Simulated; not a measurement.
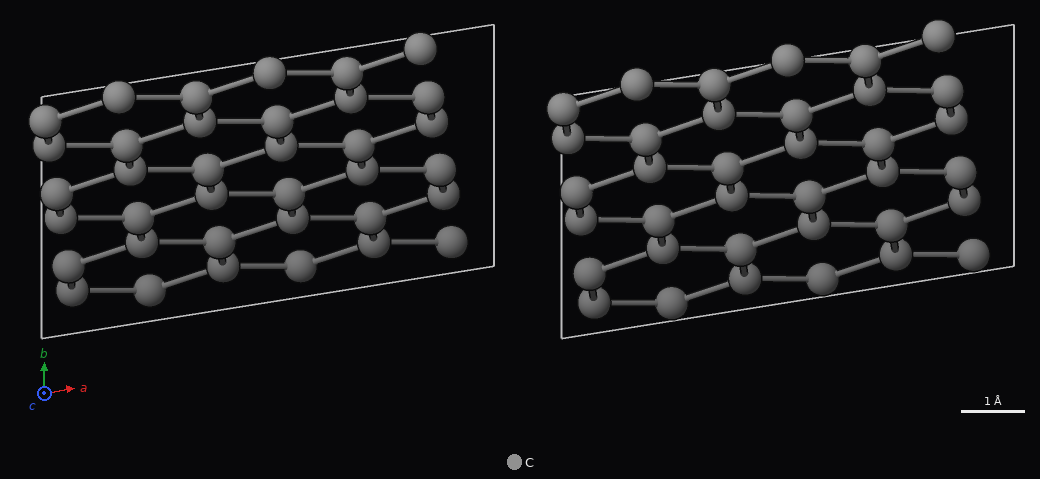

Two geometries of a slab of composition C (cut from the Fmmm phase), drawn at one scale. One is the start of a relaxation, the other its converged end. Style: ball-and-stick. Shown: the 3 × 1 repeat of the cell, outlined in the plane, without the vacuum, along the c axis.

Theory: DFT PBEsol, scalar-relativistic, plane waves, PAW. Settings: plane-wave cutoff 420 eV; k-point mesh 11 × 7 × 1; occupations gaussian; smearing width 0.05 eV; no spin polarisation; dipole correction; atoms relaxed in a fixed cell; force threshold 0.02 eV/Å; at most 60 steps.

### Which of the two is the end point?

The right one is the relaxed one. Case: (1 1 1) slab, atoms relaxed. The slab is the (1 1 1) face of C. The energy falls by 0.247 eV per cell of the calculation in 8 geometry steps. The largest force component goes from 2.6 to 0.0078 eV/Å. The forces were under the threshold at step 4 (counted from 0), but the run went on from there. The largest moves relative to the layer's centre, 0.24 Å, are those of C atoms. The cell doesn't change. Some distances before and after: C–C 1.419 → 1.472 Å, C–C 1.420 → 1.373 Å, C–C 1.419 → 1.433 Å, C–C 1.420 → 1.412 Å. Bond angles that change, for instance: C–C–C 120.0° → 127.2°, C–C–C 120.0° → 116.4°. The run took 6.4 min on 1 thread of Intel(R) Xeon(R) Platinum 8259CL CPU @ 2.50GHz (Skylake/Cascade Lake), with other jobs on the host, peak memory 0.68 GiB.
